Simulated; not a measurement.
# Geometry relaxation, with input and output: CdIn2O4 (part 2 of 3)

CdIn2O4 (Fd-3m, 14 atoms in the cell); DFT, PBE, plane waves, PAW, no spin polarisation; cutoff 420 eV, 4×4×4 k-mesh, Fermi–Dirac smearing of 0.02 eV. The structure derives from a Materials Project entry.

Geometry of the input (Å; fractional positions):
```
0.0000  4.6110  4.6110
4.6110  0.0000  4.6110
4.6110  4.6110  0.0000
Cd 0.2500  0.2500  0.2500
Cd 0.0000  0.0000  0.0000
In 0.1250  0.6250  0.6250
In 0.6250  0.6250  0.6250
In 0.6250  0.1250  0.6250
In 0.6250  0.6250  0.1250
O  0.8617  0.8617  0.8617
O  0.8352  0.3883  0.3883
O  0.3883  0.3883  0.8352
O  0.3883  0.8352  0.3883
O  0.8617  0.8617  0.4148
O  0.8617  0.4148  0.8617
O  0.3883  0.3883  0.3883
O  0.4148  0.8617  0.8617
```

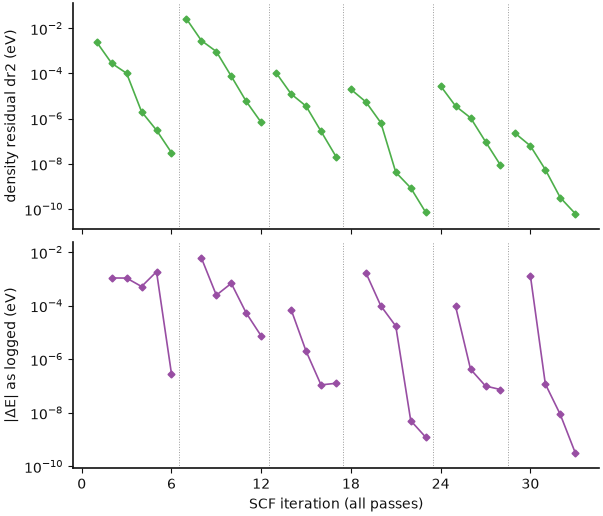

**Figure 1.** Convergence of the self-consistent field: density residual dr2 and size of the energy change against the SCF iteration. The dotted lines part the SCF passes of the relaxation: geometry steps, rejected trials and re-solves on a re-selected basis. The 6 passes take 5 to 6 iterations each, 33 in all.

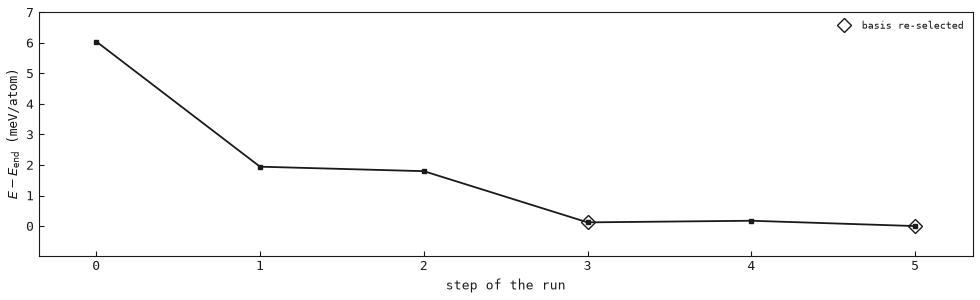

**Figure 2.** Progress of the relaxation, step by step (the first geometry is step 0 here and step 1 in the log).

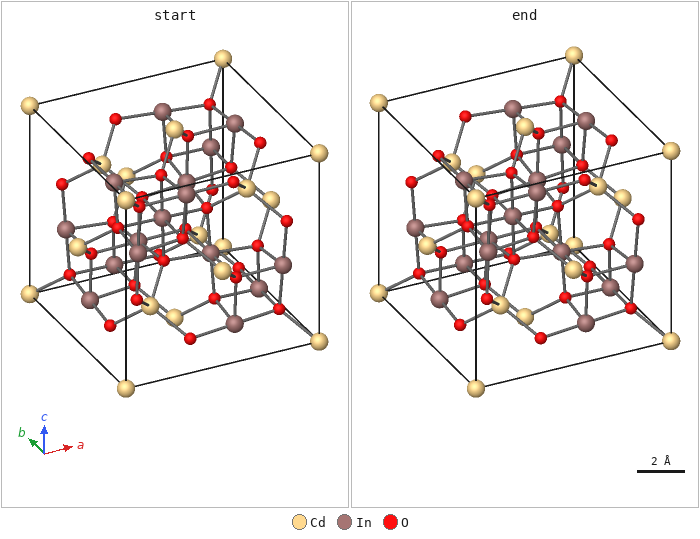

**Figure 3.** Before (left) and after (right) the relaxation, at one scale (ball-and-stick view of the cell 4 times as large as that of the calculation, set on its symmetry axes, seen at an oblique angle). After 3 geometry steps the energy has fallen by 5.9 meV per atom. Largest force component: 0.12 eV/Å at the start, 0.00018 eV/Å at the end. Pressure: 4.41 GPa at the start and 0.01 GPa at the end. No atom moves by more than 0.005 Å relative to the cell. Cell: a = b = c 9.222 → 9.316 Å (+1.0 %). Volume +3.1 %. Among the contacts that change: In3–O10 2.190 → 2.214 Å, Cd1–O10 2.208 → 2.227 Å. The space group stays Fd-3m (No. 227). The energy change given includes the shifts at the re-selections in mid-walk, which come without any move. A last SCF at the same geometry on a re-selected plane-wave basis shifts the energy by −0.2 meV per atom. (Atoms are counted from 1 in the order of the input.)

```
basis re-selected at this cell: Δ(F+E_penalty+E_count) = -2.430e-3 eV, ΔP = +0.003 GPa vs the last step (what re-selecting the basis moved, of the pressure what is left beyond the Pulay correction that the steps carried, after the strain that the cell walked since its last selection, with what the two solves' SCF thresholds leave and, on support functions, any second-order correction that the steps lacked; it is no measure of the basis error at this ecutwfc). This SCF's stress stands 8.25e-3 GPa from its target on what of the cell is left free (relax.cell.stress_tol is 5.00e-2 GPa) and its largest allowed force component is 1.80e-4 eV/Å (relax.f_tol is 5.00e-3 eV/Å): within both
SCF converged after 5 iterations
Free energy (F): -43440.100245 eV
Harris-Foulkes:  -43440.100245 eV  (|F-HF|=6.55e-11)
Internal energy: -43440.100245 eV  (E = F + TS)
E sigma→0 (E₀):  -43440.100245 eV
Fermi energy:    8.474628 eV
--- Per-component energies (eV) ---
  E_band       = -954.892701
  E_kinetic    = 3383.505357
  E_local      = -13610.378191  (includes V_loc(G=0)·N_el)
  E_nonlocal   = 1940.065580
  E_hartree    = 5766.446023
  E_xc         = -1795.526759
  E_vxc        = -1582.857102  (∫ρ·V_xc dr)
  E_paw        = -26076.235679  (= ΣΔE_a)
  E_vpaw       = -2618.140081  (= ΣTr[D̂ρ^β])
  E_aug_tail   = 0.019339  (compensation charges beyond the density's cutoff)
  E_ewald      = -13047.995914
  E_smearing   = -0.000000  (= −TS)
  E_closure    = -0.000000  (closes the sum)
  Σ components = -43440.100245   (vs F -43440.100245, Δ=0.00e0)
--- Forces (eV/Å), atoms counted from 1 ---
  atom   1  Cd    -0.00000000    -0.00000000    -0.00000000
  atom   2  Cd     0.00000000     0.00000000     0.00000000
  atom   3  In     0.00000000    -0.00000000    -0.00000000
  atom   4  In     0.00000000    -0.00000000    -0.00000000
  atom   5  In     0.00000000    -0.00000000    -0.00000000
  atom   6  In     0.00000000    -0.00000000     0.00000000
  atom   7  O     -0.00017985    -0.00017985    -0.00017985
  atom   8  O      0.00017985    -0.00017985    -0.00017985
  atom   9  O     -0.00017985    -0.00017985     0.00017985
  atom  10  O     -0.00017985     0.00017985    -0.00017985
  atom  11  O      0.00017985     0.00017985    -0.00017985
  atom  12  O      0.00017985    -0.00017985     0.00017985
  atom  13  O      0.00017985     0.00017985     0.00017985
  atom  14  O     -0.00017985     0.00017985     0.00017985
  max |Σ_I F_I| component: 1.71e-17 eV/Å
--- Stress (GPa, compression-positive) ---
        0.008255      -0.000000      -0.000000
        0.000000       0.008255      -0.000000
       -0.000000      -0.000000       0.008255
  P = ⅓ Tr σ = 0.0083 GPa (0.083 kbar)
--- Band table (eV; the first three rows and the last of 8) ---
  k-point 0: bands = ["-91.7725", "-91.7725", "-52.8645", "-52.8645", "-52.8645", "-52.8643", "-52.8643", "-52.8643", "-9.1536", "-8.6079", "-8.6079", "-8.6079", "-8.3390", "-8.1155", "-8.1155", "-8.1155", "-4.3033", "-4.2863", "-4.2863", "-4.0815", "-4.0815", "-4.0815", "-4.0580", "-4.0580", "-4.0580", "-3.9488", "-3.9488", "-3.8414", "-3.8414", "-3.8414", "-3.7270", "-3.7270", "-3.7270", "-3.0966", "-3.0966", "-3.0966", "1.9759", "1.9759", "2.0802", "2.0802", "2.0802", "2.0959", "2.0959", "2.0959", "2.2208", "2.2208", "3.3931", "3.4353", "3.4353", "3.4353", "3.6269", "4.8136", "4.8136", "6.1071", "6.1071", "6.1071", "6.4373", "6.4373", "6.4373", "7.6081", "7.6081", "7.6081", "7.8036", "7.8036", "7.8036", "7.8995", "7.8995", "7.8995", "7.9189", "7.9189", "8.8983", "12.8328", "13.5053", "13.5053", "13.5053", "14.1231", "14.1231", "14.1231", "14.7670", "16.3881", "16.3881", "16.3881", "18.1080", "18.3030"]
  k-point 1: bands = ["-91.7725", "-91.7725", "-52.8645", "-52.8645", "-52.8645", "-52.8643", "-52.8643", "-52.8643", "-9.0647", "-8.6090", "-8.5560", "-8.5560", "-8.4122", "-8.1844", "-8.1844", "-8.1542", "-4.2549", "-4.2370", "-4.2370", "-4.0709", "-4.0590", "-4.0542", "-4.0542", "-4.0022", "-4.0022", "-3.9177", "-3.9177", "-3.8922", "-3.8453", "-3.8453", "-3.7636", "-3.7636", "-3.7271", "-3.2309", "-3.2309", "-3.0940", "1.8758", "1.9821", "1.9821", "1.9976", "2.0318", "2.0318", "2.1294", "2.1294", "2.2021", "2.2021", "3.5034", "3.6290", "3.6290", "3.8567", "4.1184", "4.9302", "4.9302", "5.8184", "6.0677", "6.0677", "6.4091", "6.4091", "6.5169", "6.5463", "7.3286", "7.4523", "7.4523", "7.5659", "7.5659", "7.7672", "7.7672", "7.7979", "7.9499", "7.9499", "10.0604", "12.8718", "13.6182", "13.8544", "13.8544", "13.9413", "14.6394", "14.6394", "15.3113", "16.3825", "16.3825", "16.8619", "18.0691", "18.2245"]
  k-point 2: bands = ["-91.7725", "-91.7725", "-52.8645", "-52.8645", "-52.8645", "-52.8643", "-52.8643", "-52.8643", "-8.9358", "-8.5848", "-8.5663", "-8.4731", "-8.4731", "-8.2839", "-8.2839", "-8.1770", "-4.1993", "-4.1993", "-4.1909", "-4.0600", "-4.0484", "-3.9931", "-3.9931", "-3.9714", "-3.9632", "-3.9632", "-3.9154", "-3.9154", "-3.8446", "-3.8446", "-3.7270", "-3.7025", "-3.7025", "-3.4436", "-3.4436", "-3.0914", "1.7730", "1.8852", "1.9943", "1.9943", "1.9956", "1.9956", "2.1533", "2.1533", "2.1753", "2.1753", "3.6409", "3.8852", "3.8852", "4.2989", "4.9446", "4.9446", "5.0818", "5.1824", "5.7341", "6.0993", "6.0993", "6.4590", "6.4590", "6.6114", "6.7433", "7.0708", "7.0708", "7.3988", "7.3988", "7.6826", "7.7064", "7.7064", "7.9819", "7.9819", "11.5609", "11.7576", "13.7301", "14.2903", "14.2945", "14.2945", "15.0672", "15.0672", "16.2482", "17.0174", "17.0174", "17.0775", "17.1409", "17.1409"]
  k-point 7: bands = ["-91.7725", "-91.7725", "-52.8645", "-52.8645", "-52.8644", "-52.8644", "-52.8643", "-52.8643", "-8.7515", "-8.7515", "-8.4729", "-8.4729", "-8.3515", "-8.3515", "-8.3308", "-8.3308", "-4.1072", "-4.1072", "-4.0991", "-4.0991", "-4.0754", "-4.0754", "-3.9785", "-3.9785", "-3.9355", "-3.9355", "-3.8734", "-3.8734", "-3.8649", "-3.8649", "-3.8041", "-3.8041", "-3.5472", "-3.5472", "-3.3281", "-3.3281", "1.7524", "1.7524", "2.0093", "2.0093", "2.0440", "2.0440", "2.1261", "2.1261", "2.1324", "2.1324", "3.8513", "3.8513", "4.4972", "4.4972", "5.2525", "5.2525", "5.3439", "5.3439", "5.6379", "5.6379", "5.6631", "5.6631", "6.6243", "6.6243", "6.8967", "6.8967", "7.1998", "7.1998", "7.3533", "7.3533", "7.4597", "7.4597", "7.8647", "7.8647", "12.7564", "12.7564", "12.8713", "12.8713", "14.7342", "14.7342", "15.8616", "15.8616", "16.4750", "16.4750", "17.2004", "17.2004", "17.8013", "17.8013"]
--- Relaxed structure (4 steps of the walk, 4 accepted, 2 SCFs on fresh bases) ---
  F+E_penalty+E_count = -43440.10024489 eV   max|allowed force component| = 1.799e-4 eV/Å   (the final SCF, on the basis selected at the relaxed cell)
  cell:  # Å, volume = 202.1158 Å³
    - [6.878752244409045e-34, 4.657899390828958, 4.657899390828958]
    - [4.657899390828958, 1.7833802115134566e-34, 4.657899390828958]
    - [4.657899390828958, 4.657899390828958, 1.5286116098686765e-34]
  atoms:
    - { symbol: Cd, position: [0.25, 0.25, 0.25] }
    - { symbol: Cd, position: [-3.2540713154913343e-21, -4.933591994454213e-21, 1.794987725641914e-20] }
    - { symbol: In, position: [0.1250000000000001, 0.6249999999999999, 0.6249999999999999] }
    - { symbol: In, position: [0.6249999999999999, 0.6249999999999999, 0.6249999999999999] }
    - { symbol: In, position: [0.6249999999999999, 0.1250000000000001, 0.6249999999999999] }
    - { symbol: In, position: [0.6249999999999999, 0.6249999999999999, 0.1250000000000001] }
    - { symbol: O, position: [0.8619705799837581, 0.8619705799837581, 0.8619705799837581] }
    - { symbol: O, position: [0.8359117399512744, 0.38802942001624185, 0.38802942001624185] }
    - { symbol: O, position: [0.38802942001624185, 0.38802942001624185, 0.8359117399512744] }
    - { symbol: O, position: [0.38802942001624185, 0.8359117399512744, 0.38802942001624185] }
    - { symbol: O, position: [0.8619705799837581, 0.8619705799837581, 0.41408826004872556] }
    - { symbol: O, position: [0.8619705799837581, 0.41408826004872556, 0.8619705799837581] }
    - { symbol: O, position: [0.38802942001624185, 0.38802942001624185, 0.38802942001624185] }
    - { symbol: O, position: [0.41408826004872556, 0.8619705799837581, 0.8619705799837581] }
```

**File rho_z.tsv**
```
# z_ang	rho[e/angstrom^3]
# format = dft-planar-average/11
# lattice	0.000000000	4.657899391	4.657899391
# lattice	4.657899391	0.000000000	4.657899391
# lattice	4.657899391	4.657899391	0.000000000
# sites	14
# site	48	2.328949695	2.328949695	2.328949695
# site	48	0.000000000	0.000000000	-0.000000000
# site	49	5.822374239	3.493424543	3.493424543
# site	49	5.822374239	5.822374239	5.822374239
# site	49	3.493424543	5.822374239	3.493424543
# site	49	3.493424543	3.493424543	5.822374239
# site	8	8.029944479	8.029944479	8.029944479
# site	8	3.614803998	5.700994783	5.700994783
# site	8	5.700994783	5.700994783	3.614803998
# site	8	5.700994783	3.614803998	5.700994783
# site	8	5.943753694	5.943753694	8.029944479
# site	8	5.943753694	8.029944479	5.943753694
# site	8	3.614803998	3.614803998	3.614803998
# site	8	8.029944479	5.943753694	5.943753694
0.000000	7.486660e-1
0.146384	7.172429e-1
0.292767	6.628263e-1
0.439151	6.016811e-1
0.585535	5.507750e-1
0.731918	5.213314e-1
0.878302	5.179780e-1
1.024686	5.411224e-1
1.171069	5.874335e-1
1.317453	6.474484e-1
1.463837	7.052695e-1
1.610220	7.435061e-1
1.756604	7.540834e-1
1.902988	7.482389e-1
2.049371	7.496641e-1
2.195755	7.718408e-1
2.342138	8.055414e-1
2.488522	8.277948e-1
2.634906	8.164992e-1
2.781289	7.597993e-1
2.927673	6.640602e-1
3.074057	5.587906e-1
3.220440	4.864007e-1
3.366824	4.783834e-1
3.513208	5.403946e-1
3.659591	6.554056e-1
3.805975	7.907125e-1
3.952359	9.036068e-1
4.098742	9.541724e-1
4.245126	9.233209e-1
4.391510	8.227835e-1
4.537893	6.888887e-1
4.684277	5.652240e-1
4.830661	4.876662e-1
4.977044	4.776744e-1
5.123428	5.360073e-1
5.269812	6.370361e-1
5.416195	7.387612e-1
5.562579	8.067094e-1
5.708963	8.288111e-1
5.855346	8.131460e-1
6.001730	7.799743e-1
6.148114	7.532429e-1
6.294497	7.470341e-1
6.440881	7.532974e-1
```

**File v_z.tsv**
```
# z_ang	v_es[eV]	v_tot[eV]
# format = dft-planar-average/11
# xc	pbe
# density_cutoff_ev	1680
# datasets	Cd=:simpson_from_first_knot:soft	In=:simpson_from_first_knot:soft	O=:simpson_from_first_knot:soft
# lattice	0.000000000	4.657899391	4.657899391
# lattice	4.657899391	0.000000000	4.657899391
# lattice	4.657899391	4.657899391	0.000000000
# sites	14
# site	48	2.328949695	2.328949695	2.328949695
# site	48	0.000000000	0.000000000	-0.000000000
# site	49	5.822374239	3.493424543	3.493424543
# site	49	5.822374239	5.822374239	5.822374239
# site	49	3.493424543	5.822374239	3.493424543
# site	49	3.493424543	3.493424543	5.822374239
# site	8	8.029944479	8.029944479	8.029944479
# site	8	3.614803998	5.700994783	5.700994783
# site	8	5.700994783	5.700994783	3.614803998
# site	8	5.700994783	3.614803998	5.700994783
# site	8	5.943753694	5.943753694	8.029944479
# site	8	5.943753694	8.029944479	5.943753694
# site	8	3.614803998	3.614803998	3.614803998
# site	8	8.029944479	5.943753694	5.943753694
0.000000	8.226122e0	-1.340367e0
0.146384	7.801847e0	-1.516511e0
0.292767	7.359042e0	-1.737298e0
0.439151	6.947163e0	-1.959007e0
0.585535	6.598807e0	-2.231968e0
0.731918	6.386859e0	-2.414451e0
0.878302	6.360960e0	-2.435174e0
1.024686	6.531302e0	-2.291175e0
1.171069	6.850319e0	-2.026860e0
1.317453	7.254610e0	-1.786222e0
1.463837	7.685533e0	-1.578817e0
1.610220	8.140358e0	-1.354568e0
1.756604	8.284389e0	-1.548855e0
1.902988	7.809672e0	-2.450388e0
2.049371	6.954554e0	-3.728512e0
```

Time and hardware: the PBE relaxation behind this (14 atoms in its input) took 16 s of wall time on one NVIDIA H100 GPU, with 2 threads of AMD EPYC 7R13 (Zen 3). The host was shared, and the program was a development build.
